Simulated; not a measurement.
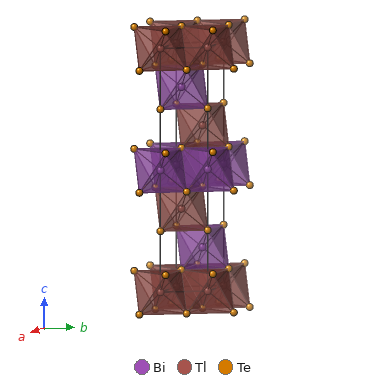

System: TlBiTe₂, space group R-3m (No. 166). The picture shows the conventional cell.

Starting cell:
```
CELL_PARAMETERS angstrom
2.26333 1.30673 7.70588
-2.26333 1.30673 7.70588
0.00000 -2.61347 7.70588
ATOMIC_POSITIONS crystal
Bi 0.50000 0.50000 0.50000
Tl 0.00000 0.00000 0.00000
Te 0.25000 0.25000 0.25000
Te 0.75000 0.75000 0.75000
```

How it was computed, with an electronic-structure code: all-electron LAPW DFT, no spin polarisation; energies at scaled volumes of the given cell, shape and fractions fixed, counted from the fit's minimum, third-order Birch-Murnaghan fit. Level: PBEsol.

- k mesh: 7×7×7
- occupations: Fermi–Dirac
- smearing width: 0.05 eV
- potentials: all electron LAPW, scalar relativistic
- program settings: basis error eV/atom 0.001

What does the calculation give for the energy and pressure against volume? The volume takes the values 32.13, 32.82, 33.50, 34.19, 34.87, 35.55, 36.24 Å³/atom.

A third-order Birch–Murnaghan fit gives V0 = 32.77 Å³/atom, B0 = 45.3 GPa and B′ = 4.7. The energy is 1.80 meV/atom at volume 32.13 Å³/atom and 42.93 meV/atom at 36.24 Å³/atom; the lowest computed point is at volume 32.82 Å³/atom (0.02 meV/atom). The pressure falls from 0.93 GPa at volume 32.13 Å³/atom to −3.60 GPa at 36.24 Å³/atom, and changes sign near 32.77 Å³/atom.

| volume (Å³/atom) | energy (meV/atom) | pressure (GPa) |
| --- | --- | --- |
| 32.13 | 1.80 | 0.93 |
| 32.82 | 0.02 | −0.07 |
| 33.50 | 2.22 | −0.95 |
| 34.19 | 8.01 | −1.74 |
| 34.87 | 16.95 | −2.44 |
| 35.55 | 28.70 | −3.05 |
| 36.24 | 42.93 | −3.60 |

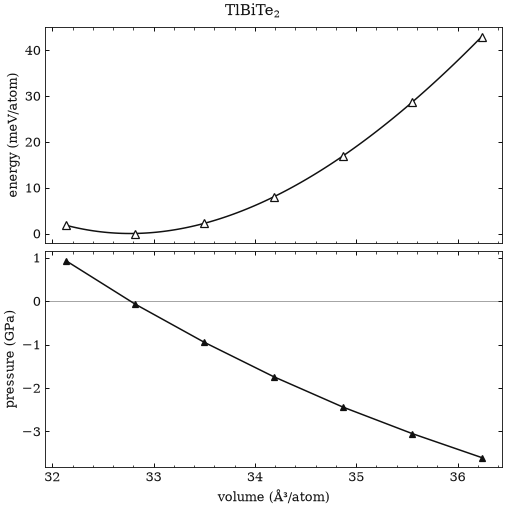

Note: spin-orbit coupling left out, heavy elements; shape and atomic fractions are frozen while scaling, which makes layered, chain and framework solids too stiff.

Run time: the PBEsol equation of state behind this (4 atoms in its input) took 3.8 min (wall time) on 2 threads of Intel Xeon Platinum 8259CL (Skylake/Cascade Lake). The host was shared with other jobs. The program was a development build.
